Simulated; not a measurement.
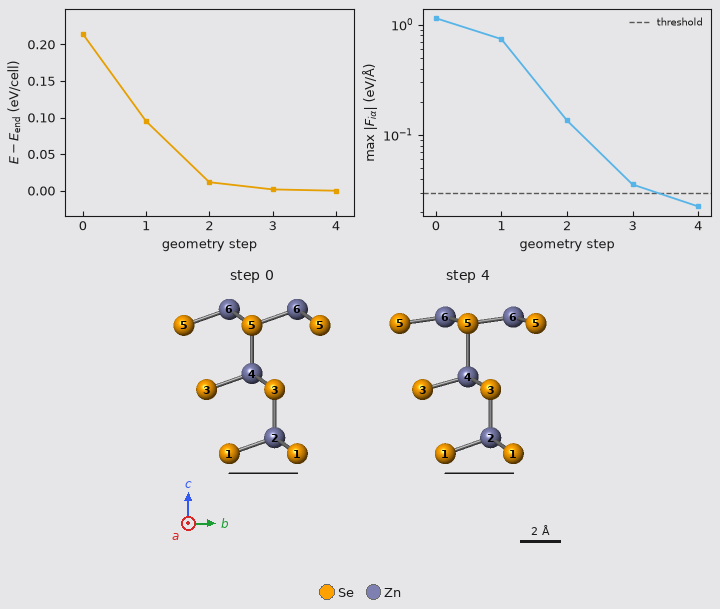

First and last geometry of a constrained relaxation of a slab of composition ZnSe (cut from the F-43m phase), with the history of the run. Style: ball-and-stick. Shown: the 2 × 1 repeat of the cell, outlined in the plane, without the vacuum, along the a axis.

Case: clean slab, lower half held. The slab is the (1 1 1) face of ZnSe. 3 atoms are held fixed.

The calculation used an electronic-structure code, DFT PBEsol, scalar-relativistic, plane waves, PAW. (plane-wave cutoff 420 eV; k-point mesh 9 × 9 × 1; occupations gaussian; smearing width 0.05 eV; no spin polarisation; dipole correction; atoms relaxed in a fixed cell; force threshold 0.03 eV/Å; at most 70 steps)

**Read the history and describe the run.**

It converged. After 4 geometry steps the energy has fallen by 0.215 eV per cell of the calculation. The largest force component left free by the constraints goes from 1.1 to 0.023 eV/Å. The largest move is that of Zn6, 0.39 Å along the normal (−c). By element the largest moves are Zn 0.39 Å, Se 0.10 Å. The cell stays as it was. Among the contacts that change: Zn4–Se5 2.439 → 2.706 Å, Se5–Zn6 2.439 → 2.323 Å, Se3–Zn4 2.439 → 2.388 Å. Bond angles that change, for instance: Zn4–Se5–Zn6 109.5° → 98.1°, Se5–Zn6–Se5 109.5° → 118.1°, Zn6–Se5–Zn6 109.5° → 118.1°.

```json
{"step": "0", "E − E(0), meV/atom": "0.00", "largest force component, eV/Å": "1.1445"}
{"step": "1", "E − E(0), meV/atom": "-19.90", "largest force component, eV/Å": "0.7398"}
{"step": "2", "E − E(0), meV/atom": "-33.81", "largest force component, eV/Å": "0.1355"}
{"step": "3", "E − E(0), meV/atom": "-35.45", "largest force component, eV/Å": "0.0356"}
{"step": "4", "E − E(0), meV/atom": "-35.75", "largest force component, eV/Å": "0.0225"}
```

A run of the PBEsol relaxation behind this (6 atoms in its input) needed 83 s of wall time on 2 threads of Arm Neoverse V1, with a peak memory of 0.63 GiB. Launch command: `dft run input.yaml --threads 2 --pin off --max-ram 5120MiB --backend cpu --events-out ev --progress --plain --runs-dir out`. The host was shared with other jobs. The program was a development build.
